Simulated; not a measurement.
# Sn$_{3}$Se: what the fields show

Input

```
crystal:
  lattice:
    - [0.0, 3.7279542406, 3.7279542406]
    - [3.7279542406, 0.0, 3.7279542406]
    - [3.7279542406, 3.7279542406, 0.0]
  atoms:
    - { symbol: Sn, position: [0.25, 0.25, 0.25] }
    - { symbol: Sn, position: [0.75, 0.75, 0.75] }
    - { symbol: Sn, position: [0.5, 0.5, 0.5] }
    - { symbol: Se, position: [0.0, 0.0, 0.0] }
basis:
  ecutwfc: 420
kpoints:
  mp_grid: { grid: [12, 12, 12] }
hamiltonian:
  xc: pbe
scf:
  occupations: { method: gaussian, width: 0.15 }
output:
  forces: true
  stress: true
  eigenvalues: true
  write_density: true
  write_potential: true
  elf: true
  volumetric_format: npy
```

Run with:

```sh
dft run input.yaml --threads 1 --pin off --max-ram 2560MiB --backend cpu --events-out ev --progress --plain --runs-dir out
```

Below, planes, directions and counts refer to the conventional cell (a = 7.46 Å, b = 7.46 Å, c = 7.46 Å, α = 90.00°, β = 90.00°, γ = 90.00°).

Space group Fm-3m; a cell that goes back to a database of computed crystals (as listed there, or changed since), not necessarily the ambient phase.

Method: DFT PBE, scalar-relativistic, plane waves, PAW.

Core electrons are frozen (PAW), and the valence fields are smoothed inside the atomic spheres.

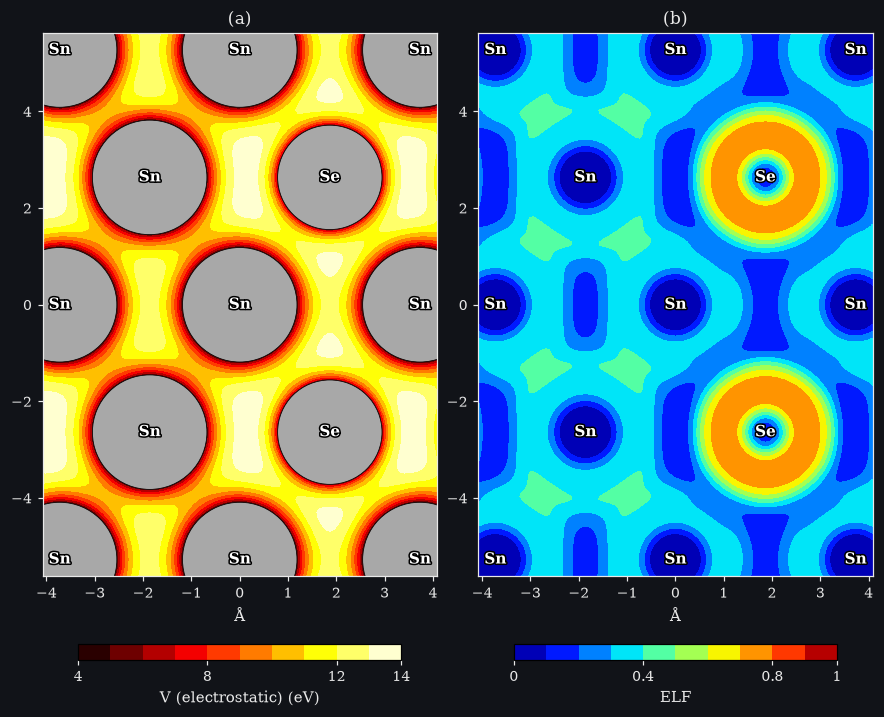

Figure 1. (a) electrostatic potential energy of an electron; (b) electron localisation function on the (011) plane of the conventional cell. Grey discs cover the atomic cores in the potential map.

Q: What do the fields say about this system?

A:
- Atoms in the plane: Sn and Se.
- Sn–Se (3.23 Å): the ELF is about 0.25 at the midpoint.
- Outside the cores the potential energy rises away from the atoms and is highest about 1.7 Å from the nearest atoms; its zero is arbitrary.

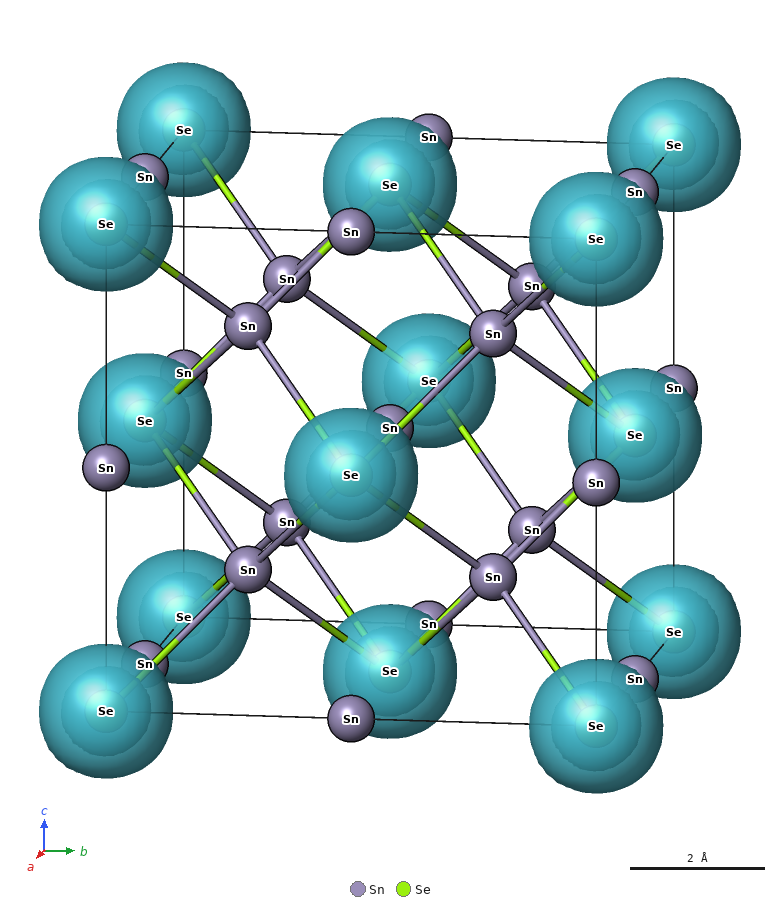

Figure 2. Isosurface of the electron localisation function at 0.75 (cyan), seen at an oblique angle. Only the valence region is drawn (cores and ρ < 0.01 e/Å³ removed). Sticks mark near contacts.

Q: Identify the bonds, lone pairs and shells in this picture.

A: The ELF exceeds this value in four regions wrapped around Se (the valence shell of each), counted in one cell of 16 atoms. Any copies at cell faces, edges or corners count once.

Q: Does the calculation make it a metal, or give it a gap?

A: It is gapless in this calculation (a metal or semimetal).

Time and hardware: the PBE single point behind this (4 atoms in its input) took 30 s on one thread of Intel Xeon at 2.7 GHz, with a peak memory of 0.5 GiB. The host was shared with other jobs. The program was a development build.
